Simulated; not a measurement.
System: KF, space group Pm-3m (No. 221).

Starting cell:
```
K F
1.0
     3.25895    0.00000    0.00000
     0.00000    3.25895    0.00000
     0.00000    0.00000    3.25895
K F
1 1
Direct
  0.00000 0.00000 0.00000
  0.50000 0.50000 0.50000
```

Computed with an electronic-structure code: periodic Kohn-Sham DFT of a crystal at fixed atoms, scaled to the stated factor times the given cell; pressure positive in compression, energy less spherical unpolarised free atoms. Level: LDA.

| setting | value |
| --- | --- |
| method | all-electron LAPW |
| relativity | scalar |
| k mesh | 9×9×9 |
| occupations | Fermi–Dirac |
| smearing width | 0.02 eV |
| basis error target | 0.5 (meV/atom) |
| nucleus | Gaussian |

V(given) is 17.31 Å³/atom.

Describe the result: the energy less free atoms and pressure against V/V(given). The V/V(given) takes the values 0.96, 0.98, 1.00, 1.02, 1.04.

The energy less free atoms rises from −4.4644 eV/atom at V/V(given) 0.96 to −4.4152 eV/atom at 1.04. The pressure falls from −4.796 GPa at V/V(given) 0.96 to −6.433 GPa at 1.04.

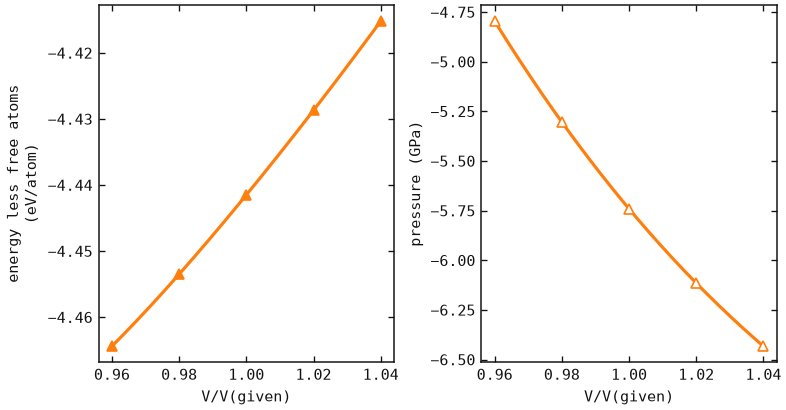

Keep in mind: the volumes run don't bracket the minimum of the energy, so any equilibrium value is extrapolated.

Run times: 5 timed runs behind this (inputs of 2 atoms) took 4.6 to 8.7 s of wall time each (median 4.8 s), on one thread (processor not recorded). The program was a development build.
